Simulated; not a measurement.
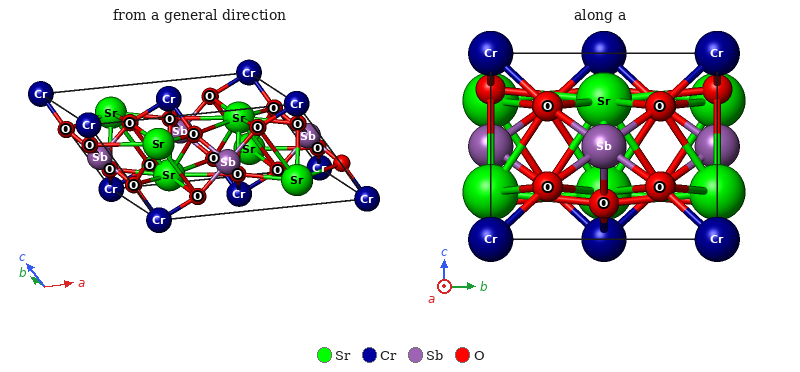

The figure gives a ball-and-stick picture of the atoms, viewed from a general direction and along the a axis. The conventional unit cell is drawn as a box.

Edges and angles: a = 10.098 Å, b = 5.824 Å, c = 5.878 Å, α = 90.00°, β = 125.57°, γ = 90.00°.

What is the formula unit?

Sr2CrSbO6. The cell holds 4 Sr, 2 Cr, 2 Sb, 12 O, counting shared atoms by their share.

What lattice type does the structure have?

Base-centred monoclinic.

In how many dimensions do the bonds extend?

The bonds build a three-dimensional framework.

Its origin is a structure listed in the Materials Project. Earlier steps of the study may have refined or changed the cell and positions. A calculation with the program used it as input.

At this level of theory the cell isn't at rest (stretched, at -12 GPa), so its distances can differ from those at equilibrium, the more so the softer the solid.

Timing: the PBE+U single point behind this (10 atoms in its input) took 21 s of wall time on 2 threads (processor not recorded). The program was a development build.
